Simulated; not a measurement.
Consider C.

The calculation's input:

```
crystal:
  lattice:
    - [0.0, 1.78337, 1.78337]
    - [1.78337, 0.0, 1.78337]
    - [1.78337, 1.78337, 0.0]
  atoms:
    - { symbol: C, position: [0.0, 0.0, 0.0] }
    - { symbol: C, position: [0.25, 0.25, 0.25] }
basis:
  ecutwfc: 420
kpoints:
  mp_grid: { grid: [12, 12, 12] }
hamiltonian:
  xc: pbesol
scf:
  occupations: { method: gaussian, width: 0.02 }
output:
  forces: true
  stress: true
  eigenvalues: true
  write_density: true
  write_potential: true
  elf: true
  volumetric_format: npy
relax:
  adjacent_minimum: "off"
  f_tol: 0.005
  max_steps: 80
  cell: { stress_tol: 0.05 }
```

Launched as:

```sh
dft run input.yaml --threads 1 --pin off --max-ram 4096MiB --backend cpu --events-out ev --progress --plain --runs-dir out
```

Below, planes, directions and counts refer to the conventional cell (a = 3.55 Å, b = 3.55 Å, c = 3.55 Å, α = 90.00°, β = 90.00°, γ = 90.00°).

The fields are those of the relaxed geometry.

Space group Fd-3m.

Method: DFT PBEsol, scalar-relativistic, plane waves, PAW.

**What will maps of the valence pseudo-density and electron localisation function show?**

C–C (1.54 Å): ρ is about 1.6 e/Å³ halfway; the ELF peaks at about 0.95 between the atoms, as expected for a shared electron pair.

**Does the calculation give a band gap?**

It is gapped, with a Kohn–Sham gap of 4.1 eV on the k-point mesh, an upper bound to the gap of this method.

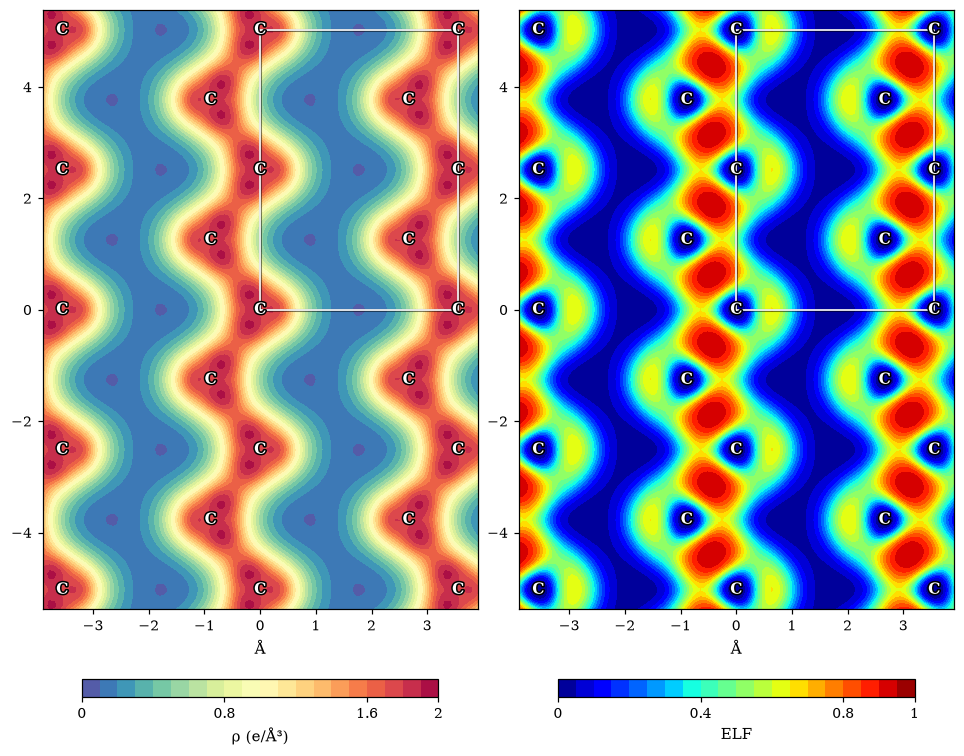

Computed valence pseudo-density and electron localisation function on the (101) plane of the conventional cell, in this order. 

The density is the valence pseudo-density of a PAW calculation; it isn't the true density close to the nuclei.
